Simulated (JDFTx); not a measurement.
# Energy of V along an even scaling of the cell

System: V (Im-3m, 1 atom in the cell).
Method: Kohn-Sham DFT of a periodic cell, PBEsol, PseudoDojo-SR-PBEsol-0.4.1-standard, spin-polarised (JDFTx 1.7.0 (patched build)).

The 7 runs differ only in the geometry, by an even scaling of the cell at fixed fractional positions. The structure derives from an entry of the Crystallography Open Database.

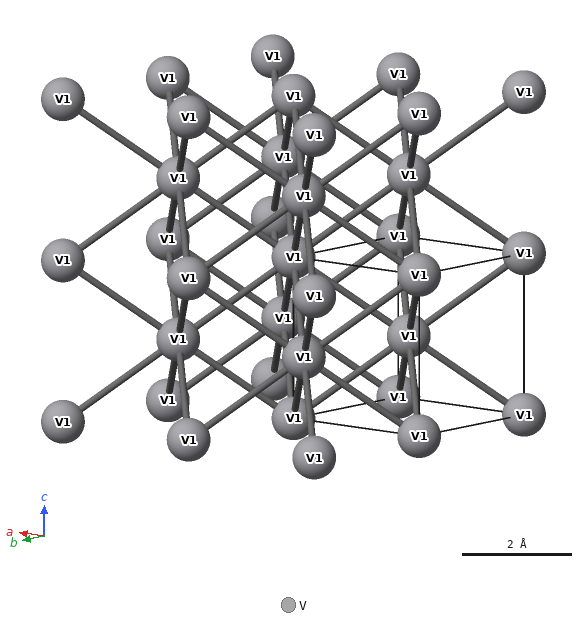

Figure 1. The structure of run 4 (ball-and-stick view of the cell 2 times as large as that of the calculation, set on its symmetry axes, repeated 2 × 2 × 2, seen at an oblique angle; atoms are numbered from 1 in the order of the input). An atom can appear more than once, as a periodic image.

**Input of run 4**
```
lattice \
   -2.8617067568     2.8617067568     2.8617067568 \
    2.8617067568    -2.8617067568     2.8617067568 \
    2.8617067568     2.8617067568    -2.8617067568
coords-type Lattice
ion V      0.0000000000     0.0000000000     0.0000000000 1

ion-species pseudo/V.upf
elec-cutoff 42
elec-ex-corr gga-PBEsol
kpoint-folding 12 12 12
elec-smearing Fermi 0.0018374661
elec-n-bands 13
spintype z-spin
initial-magnetic-moments V 2
elec-initial-magnetization 2 no
electronic-SCF nIterations 100 energyDiffThreshold 1e-09
electronic-minimize nIterations 30 energyDiffThreshold 1e-7
forces-output-coords Cartesian

dump-name run.$VAR
dump End Ecomponents EigStats BandEigs Kpoints Forces Stress
```

Command:
```bash
jdftx -c 1 -i V.in -o V.out
```

Lattice vectors (Å) and fractional positions of run 4:
```
  -1.514350    1.514350    1.514350
   1.514350   -1.514350    1.514350
   1.514350    1.514350   -1.514350
V   0.000000  0.000000  0.000000
```

Run 5 differs from it as follows:
```diff
-   -2.8617067568     2.8617067568     2.8617067568 \
-    2.8617067568    -2.8617067568     2.8617067568 \
-    2.8617067568     2.8617067568    -2.8617067568
+   -2.8806590095     2.8806590095     2.8806590095 \
+    2.8806590095    -2.8806590095     2.8806590095 \
+    2.8806590095     2.8806590095    -2.8806590095
```

**Results, with one run withheld**

```csv
run,volume per atom (Å³),"free energy per atom, from the lowest run given (meV)",pressure (GPa)
1,13.058,0.00,−1.63
2,13.336,6.12,−5.42
3,13.613,18.51,−8.86
4,13.891,36.59,−11.99
5,14.169,?,?
6,14.447,87.77,−17.37
7,14.725,119.86,−19.64
```

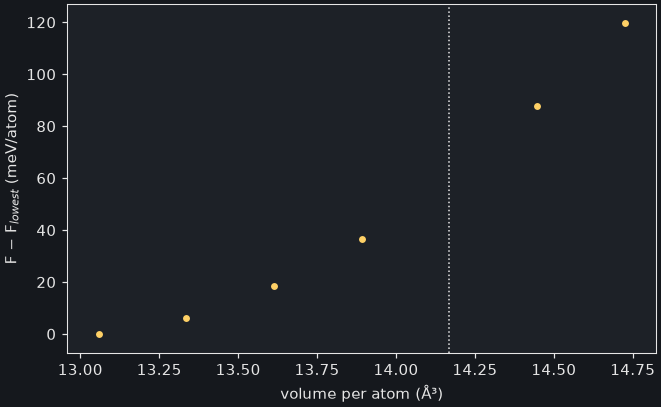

Figure 2. Free energy per atom of the runs given; the dotted line marks run 5.

Estimate the energy of run 5 from the others.

A cubic polynomial in V^(−2/3) (the Birch–Murnaghan form), fitted to the 6 runs given, misses them by at most 0.01 meV per atom. With x = V^(−2/3) − 0.17361 Å⁻², it reads F = 31.759 − 8384.8 x + 5.4676e+05 x² − 3.2228e+05 x³ (meV per atom). At run 5 it gives 59.86 meV per atom, and the run itself gives 59.85. The slope of the fit gives a pressure −dF/dV of −14.79 GPa there, and the run prints −14.82 GPa. The fit has no minimum inside this range.

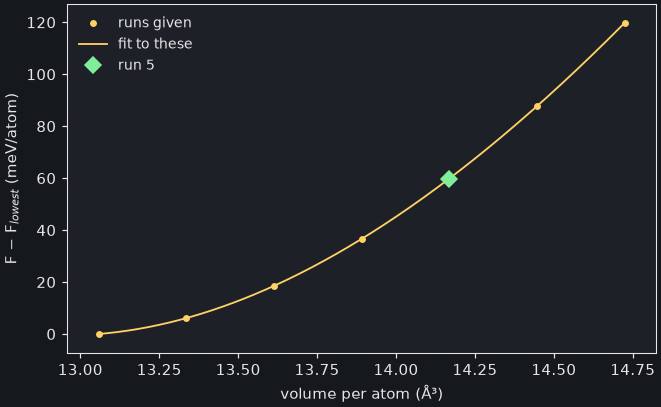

Figure 3. The fit and the withheld run.

**Some lines of the output (run 5)**
```
[...]
unit cell volume = 95.6171
     Etot =      -71.4454863608265782
        F =      -71.4461442885740183
	HOMO-LUMO gap: +0.000602
	Optical gap  : +0.013603 at state 120 ( [ +0.166667 +0.250000 -0.250000 ] spin -1 )
```

Cost: 7 timed runs behind this (PBEsol equation of state) needed 29 to 33 s of wall time each (median 32 s), on one thread of Intel Xeon 6975P-C (Granite Rapids). The hosts were shared, so the times are rough.
